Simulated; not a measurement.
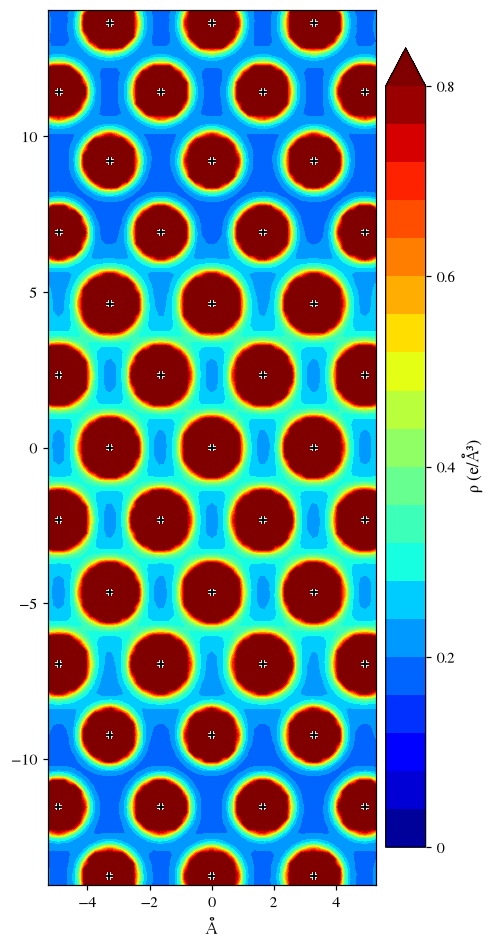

The valence electron density on a plane through atoms (crosses mark nuclei in the plane).

Theory: DFT PBEsol, scalar-relativistic, plane waves, PAW.

Candidates:
A. TiAl3, a = 3.87 Å, b = 3.87 Å, c = 8.32 Å, α = 90.00°, β = 90.00°, γ = 90.00°. Space group I4/mmm; a cell that goes back to a database of computed crystals (as listed there, or changed since), not necessarily the ambient phase; computed without spin polarisation.
B. TaTi (interface cell), a = 3.28 Å, b = 3.28 Å, c = 33.74 Å, α = 125.71°, β = 54.29°, γ = 90.00°. Computed without spin polarisation.

### Which system is this?

Candidate B: TaTi on the (010) plane of the calculation cell, which holds Ta and Ti. Ti–Ti (2.75 Å): the density is about 0.21 e/Å³ at the midpoint. Ta–Ti (2.81 Å): ρ is about 0.26 e/Å³ halfway.

Wall time of the runs: PBEsol single point (4 atoms), 21 s on one thread; PBEsol cell relaxation (12 atoms), 2.4 min on 2 threads. They ran on Intel Xeon 6975P-C (Granite Rapids). Each time covers all that its run computed. The hosts were shared, and the program was a development build.
